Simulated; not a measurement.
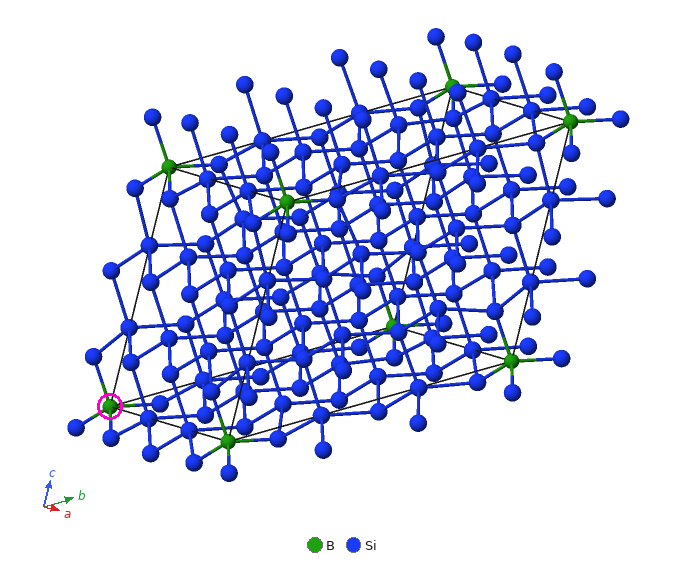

An orthographic ball-and-stick view of the structure, slightly off an axis. Thin lines show the simulation cell, with boundary atoms drawn in all their periodic places. Bonded atoms from the next cells complete the picture.

The cell is given by a = 11.51 Å, b = 11.51 Å, c = 11.51 Å, α = 60.00°, β = 60.00°, γ = 60.00°.

Sticks mark B–Si up to 2.26 Å, Si–Si up to 2.58 Å (cut-off distances).

The composition is Si53B.

Q: What is the topology of the bonding, in broad terms?

A: The bonds build a three-dimensional framework.

Q: One atom is circled. What is it, and what surrounds it?

A: It is the only boron atom in the cell, bonded to four Si in a tetrahedral arrangement at about 2.1 Å.

Its origin is a structure as deposited in the Crystallography Open Database, repeated into a supercell with a point defect put in. The atoms were relaxed in a fixed cell with the program, DFT, PBE, plane-wave PAW, scalar-relativistic.

Timing: the run behind this (54 atoms in its input) needed 3.9 min (wall time) on 4 threads of Arm Neoverse V1, with a peak memory of 5 GiB. The host was shared, so the time is rough. The program was a development build.
